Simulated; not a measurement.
**Bi$_{2}$Te$_{2}$Se: one change and its effect**

System: Bi$_{2}$Te$_{2}$Se (R-3m, 5 atoms in the cell).
Method of run A: Kohn-Sham DFT of a periodic cell, PBEsol with D4, built-in PAW, no spin polarisation.

The structure derives from a Materials Project entry. Text and figures count atoms from 1; the logs count them from 0 in places.

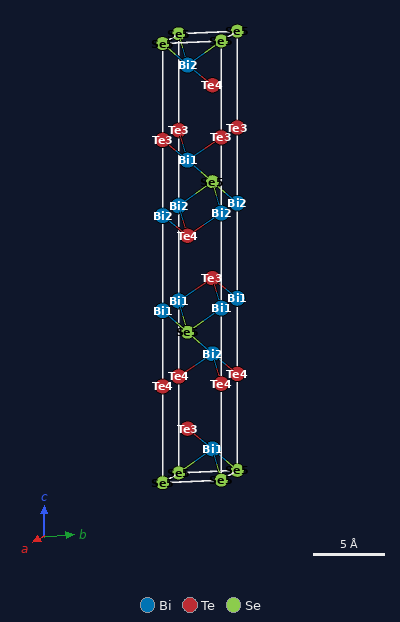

The input geometry (ball-and-stick view of the cell 3 times as large as that of the calculation, set on its symmetry axes, seen slightly off an axis; atoms are numbered from 1 in the order of the input). Near neighbours in the crystal (not all of them lie inside the picture): Bi has 3 Se at 3.11 Å and 3 Te at 3.05 Å; Te has 3 Bi at 3.05 Å; Se has 6 Bi at 3.11 Å.

Input, run A:
```yaml
crystal:
  lattice:
    - [2.1609687617, 1.2476358963, 10.5855712543]
    - [-2.1609687617, 1.2476358963, 10.5855712543]
    - [0.0, -2.4952717926, 10.5855712543]
  atoms:
    - { symbol: Bi, position: [0.39172124, 0.39172124, 0.39172124] }
    - { symbol: Bi, position: [0.60827876, 0.60827876, 0.60827876] }
    - { symbol: Te, position: [0.78040487, 0.78040487, 0.78040487] }
    - { symbol: Te, position: [0.21959513, 0.21959513, 0.21959513] }
    - { symbol: Se, position: [0.0, 0.0, 0.0] }
hamiltonian:
  xc: pbesol
  pseudopotentials: { kind: paw }
  dispersion: d4
kpoints:
  mp_grid: { grid: [7, 7, 7] }
scf:
  occupations: { method: fermi_dirac, width: 0.05 }
output:
  forces: true
  stress: true
  eigenvalues: true
  write_density: true
  write_potential: true
  elf: true
  volumetric_format: npy
relax:
  f_tol: 0.01
  max_steps: 40
  cell: { stress_tol: 0.05 }
```

Command:
```bash
dft run input.yaml --threads 2 --pin off --max-ram 5632MiB --backend cpu --events-out ev --progress --plain --runs-dir out
```

Hardware: 2 threads of Arm Neoverse V2, 24 GiB of memory available, shared host.

Output, shortened to warnings, some set-up lines, iterations and results (run A):
```
Basis set: ecut = 420 eV, 3335 PW (Γ), FFT grids on a1−a2, a2, −a2+a3, exchange–correlation on 60×150×60 points (8 copies of the dense FFT grid, shifted against one another)
Symmetry: 12 space group operations
k-points: 44 of 343
Initial density: superposition of atomic densities (neutral atoms: chi_scale 0, normalization atom), corrected by the library's trained network
[...]
SCF iter   1: F=—  HF=-43713.920090 eV  |F-HF|=—  |Δ(HF+E_count)|=         —  Δρ=2.18e-3  dr2=2.08e-2  ethr=1.77e-3  ⟨swp⟩=8.8  Hψ=8828  notcnv=0  defer=4
SCF iter   2: F=—  HF=-43713.912892 eV  |F-HF|=—  |Δ(HF+E_count)|=   7.20e-3  Δρ=1.03e-3  dr2=2.41e-3  ethr=2.67e-5  ⟨swp⟩=2.0  Hψ=3620  notcnv=0  defer=46
SCF iter   3: F=—  HF=-43713.912725 eV  |F-HF|=—  |Δ(HF+E_count)|=   1.67e-4  Δρ=5.11e-4  dr2=7.13e-4  ethr=3.09e-6  ⟨swp⟩=2.5  Hψ=3032  notcnv=0  defer=46
SCF iter   4: F=—  HF=-43713.912797 eV  |F-HF|=—  |Δ(HF+E_count)|=   7.19e-5  Δρ=1.96e-4  dr2=1.66e-4  ethr=9.14e-7  ⟨swp⟩=3.0  Hψ=3758  notcnv=0  defer=46
SCF iter   5: F=—  HF=-43713.912810 eV  |F-HF|=—  |Δ(HF+E_count)|=   1.33e-5  Δρ=8.46e-5  dr2=1.78e-5  ethr=2.13e-7  ⟨swp⟩=2.3  Hψ=2829  notcnv=0  defer=46
[... 52 lines ...]
SCF iter   5: F=—  HF=-43714.099057 eV  |F-HF|=—  |Δ(HF+E_count)|=   1.99e-9  Δρ=5.20e-7  dr2=4.50e-10  ethr=6.98e-12  ⟨swp⟩=2.0  Hψ=3785  notcnv=0
SCF iter   6: F=—  HF=-43714.099057 eV  |F-HF|=—  |Δ(HF+E_count)|=  4.37e-11  Δρ=1.51e-7  dr2=1.00e-10  ethr=1.00e-12  ⟨swp⟩=8.1  Hψ=11547  notcnv=0
SCF iter   7: F=-43714.099057 eV  HF=-43714.099057 eV  |F-HF|=2.91e-11  |Δ(HF+E_count)|=  7.28e-12  Δρ=6.09e-8  dr2=3.97e-11  ethr=1.00e-12  ⟨swp⟩=6.8  Hψ=9784  notcnv=0
SCF 7 converged in 7 iterations: F = -43714.099057 eV  dr2 = 3.97e-11
relax step   7: F+E_penalty+E_count = -43714.09905738 eV  Δ(F+E_penalty+E_count) = +2.627e-3 eV  max|allowed force component| = 2.454e-3 eV/Å  Δτ_max = 0.0000 Å  P = +0.002 …
basis re-selected at this cell: Δ(F+E_penalty+E_count) = +2.627e-3 eV, ΔP = -0.004 GPa vs the last step (what re-selecting the basis moved, of the pressure what is left beyond the Pulay correction that the steps carried, after the strain that the cell walked since its last selection, with what the …
SCF converged after 7 iterations
Free energy (F): -43714.099057 eV
Harris-Foulkes:  -43714.099057 eV  (|F-HF|=2.91e-11)
Internal energy: -43714.098604 eV  (E = F + TS)
E sigma→0 (E₀):  -43714.098831 eV
Entropy (-TS):   -0.000453 eV (-0.091 meV/atom)
Fermi energy:    9.913278 eV
--- Per-component energies (eV) ---
  E_band       = -1066.663767
  E_kinetic    = 1085.509049
  E_local      = -7966.446676  (includes V_loc(G=0)·N_el)
  E_nonlocal   = -81.687274
  E_hartree    = 3804.809477
  E_xc         = -652.966967
  E_vxc        = -597.463728  (∫ρ·V_xc dr)
  E_paw        = -32055.211922  (= ΣΔE_a)
  E_vpaw       = -1116.192047  (= ΣTr[D̂ρ^β])
  E_aug_tail   = -0.001913  (compensation charges beyond the density's cutoff)
  E_ewald      = -7848.613032
  E_disp       = -1.426931  (pairwise vdW)
  E_core_change = 1.937585  (= ΣΔE_core)
  E_smearing   = -0.000453  (= −TS)
  E_closure    = 0.000000  (closes the sum)
  Σ components = -43714.099057   (vs F -43714.099057, Δ=0.00e0)
--- Forces (eV/Å), atoms counted from 1 ---
  atom   1  Bi    -0.00000000     0.00000000    -0.00245412
  atom   2  Bi     0.00000000    -0.00000000     0.00245412
  atom   3  Te    -0.00000000     0.00000000     0.00179808
  atom   4  Te     0.00000000    -0.00000000    -0.00179808
  atom   5  Se     0.00000000     0.00000000     0.00000000
  max |Σ_I F_I| component: 2.17e-19 eV/Å
--- Stress (GPa, compression-positive) ---
        0.004027       0.000000       0.000000
        0.000000       0.004027      -0.000000
        0.000000      -0.000000      -0.001084
  P = ⅓ Tr σ = 0.0023 GPa (0.023 kbar)
--- Relaxed structure (6 steps of the walk, 6 accepted, 1 SCFs on fresh bases) ---
  F+E_penalty+E_count = -43714.09905738 eV   max|allowed force component| = 2.454e-3 eV/Å   (the final SCF, on the basis selected at the relaxed cell)
[...]
```

For run B the input was changed thus:
```diff
-  dispersion: d4
+  dispersion: d3bj
```

Predict how the results change.

The total energies belong to different models, so their difference says nothing on which is more stable or more accurate. The volume per atom goes from 30.59 to 29.99 Å³. The SCF takes 56 iterations over all geometry steps against 48.

Output, shortened to warnings, some set-up lines, iterations and results (run B):
```
Basis set: ecut = 420 eV, 3335 PW (Γ), FFT grids on a1−a2, a2, −a2+a3, exchange–correlation on 60×150×60 points (8 copies of the dense FFT grid, shifted against one another)
Symmetry: 12 space group operations
k-points: 44 of 343
Initial density: superposition of atomic densities (neutral atoms: chi_scale 0, normalization atom), corrected by the library's trained network
[...]
SCF iter   1: F=—  HF=-43714.588955 eV  |F-HF|=—  |Δ(HF+E_count)|=         —  Δρ=2.18e-3  dr2=2.08e-2  ethr=1.77e-3  ⟨swp⟩=8.8  Hψ=8828  notcnv=0  defer=4
SCF iter   2: F=—  HF=-43714.581758 eV  |F-HF|=—  |Δ(HF+E_count)|=   7.20e-3  Δρ=1.03e-3  dr2=2.41e-3  ethr=2.67e-5  ⟨swp⟩=2.0  Hψ=3620  notcnv=0  defer=46
SCF iter   3: F=—  HF=-43714.581590 eV  |F-HF|=—  |Δ(HF+E_count)|=   1.67e-4  Δρ=5.11e-4  dr2=7.13e-4  ethr=3.09e-6  ⟨swp⟩=2.5  Hψ=3032  notcnv=0  defer=46
SCF iter   4: F=—  HF=-43714.581662 eV  |F-HF|=—  |Δ(HF+E_count)|=   7.19e-5  Δρ=1.96e-4  dr2=1.66e-4  ethr=9.14e-7  ⟨swp⟩=3.0  Hψ=3758  notcnv=0  defer=46
SCF iter   5: F=—  HF=-43714.581676 eV  |F-HF|=—  |Δ(HF+E_count)|=   1.33e-5  Δρ=8.46e-5  dr2=1.78e-5  ethr=2.13e-7  ⟨swp⟩=2.3  Hψ=2829  notcnv=0  defer=46
[... 62 lines ...]
SCF iter   6: F=—  HF=-43714.867463 eV  |F-HF|=—  |Δ(HF+E_count)|=  2.33e-10  Δρ=3.84e-7  dr2=1.52e-9  ethr=6.04e-12  ⟨swp⟩=1.0  Hψ=2069  notcnv=0
SCF iter   7: F=—  HF=-43714.867463 eV  |F-HF|=—  |Δ(HF+E_count)|=  4.37e-11  Δρ=1.32e-7  dr2=2.12e-10  ethr=1.95e-12  ⟨swp⟩=2.0  Hψ=2453  notcnv=0
SCF iter   8: F=-43714.867463 eV  HF=-43714.867463 eV  |F-HF|=1.46e-11  |Δ(HF+E_count)|=  2.91e-11  Δρ=3.90e-8  dr2=6.00e-12  ethr=1.00e-12  ⟨swp⟩=7.5  Hψ=10398  notcnv=0
SCF 8 converged in 8 iterations: F = -43714.867463 eV  dr2 = 6.00e-12
relax step   8: F+E_penalty+E_count = -43714.86746265 eV  Δ(F+E_penalty+E_count) = +3.023e-3 eV  max|allowed force component| = 3.326e-4 eV/Å  Δτ_max = 0.0000 Å  P = -0.008 …
basis re-selected at this cell: Δ(F+E_penalty+E_count) = +3.023e-3 eV, ΔP = -0.006 GPa vs the last step (what re-selecting the basis moved, of the pressure what is left beyond the Pulay correction that the steps carried, after the strain that the cell walked since its last selection, with what the …
SCF converged after 8 iterations
Free energy (F): -43714.867463 eV
Harris-Foulkes:  -43714.867463 eV  (|F-HF|=1.46e-11)
Internal energy: -43714.867040 eV  (E = F + TS)
E sigma→0 (E₀):  -43714.867251 eV
Entropy (-TS):   -0.000423 eV (-0.085 meV/atom)
Fermi energy:    10.265519 eV
--- Per-component energies (eV) ---
  E_band       = -1044.746503
  E_kinetic    = 1086.784175
  E_local      = -7846.225766  (includes V_loc(G=0)·N_el)
  E_nonlocal   = -81.673542
  E_hartree    = 3755.370717
  E_xc         = -653.646498
  E_vxc        = -598.359770  (∫ρ·V_xc dr)
  E_paw        = -32055.141249  (= ΣΔE_a)
  E_vpaw       = -1116.011001  (= ΣTr[D̂ρ^β])
  E_aug_tail   = -0.001936  (compensation charges beyond the density's cutoff)
  E_ewald      = -7920.040275
  E_disp       = -2.230250  (pairwise vdW)
  E_core_change = 1.937585  (= ΣΔE_core)
  E_smearing   = -0.000423  (= −TS)
  E_closure    = -0.000000  (closes the sum)
  Σ components = -43714.867463   (vs F -43714.867463, Δ=0.00e0)
--- Forces (eV/Å), atoms counted from 1 ---
  atom   1  Bi     0.00000000    -0.00000000    -0.00026382
  atom   2  Bi    -0.00000000     0.00000000     0.00026382
  atom   3  Te     0.00000000    -0.00000000     0.00033259
  atom   4  Te     0.00000000     0.00000000    -0.00033259
  atom   5  Se     0.00000000     0.00000000     0.00000000
  max |Σ_I F_I| component: 4.63e-18 eV/Å
--- Stress (GPa, compression-positive) ---
       -0.004119       0.000000      -0.000000
        0.000000      -0.004119       0.000000
       -0.000000       0.000000      -0.014273
  P = ⅓ Tr σ = -0.0075 GPa (-0.075 kbar)
--- Relaxed structure (7 steps of the walk, 7 accepted, 1 SCFs on fresh bases) ---
  F+E_penalty+E_count = -43714.86746265 eV   max|allowed force component| = 3.326e-4 eV/Å   (the final SCF, on the basis selected at the relaxed cell)
[...]
```

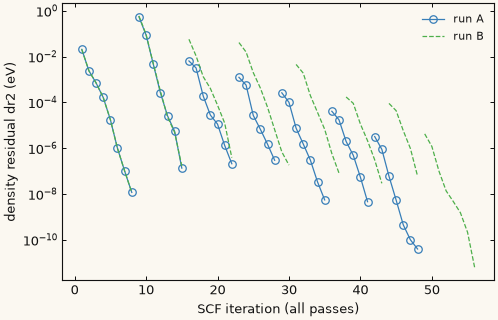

Convergence of the two runs: density residual dr2 against the SCF iteration. A break in a curve parts two SCF passes. Run A takes 48 iterations in all, and run B takes 56.

The two runs side by side:

| quantity | run A | run B |
| --- | --- | --- |
| outcome | converged | converged |
| free energy per atom (eV) | −8742.8198 | −8742.9735 |
| gap on the mesh (eV) | 0.06 | 0.09 |
| pressure (GPa) | 0.00 | −0.01 |
| volume per atom (Å³) | 30.59 | 29.99 |
| largest force (eV/Å) | 0.002 | 0.000 |
| SCF iterations | 48 | 56 |
| irreducible k-points | 44 | 44 |
| wall time (shared host) | 100 s | 1.9 min |

For both runs: Spin–orbit coupling is left out, which matters for Bi.
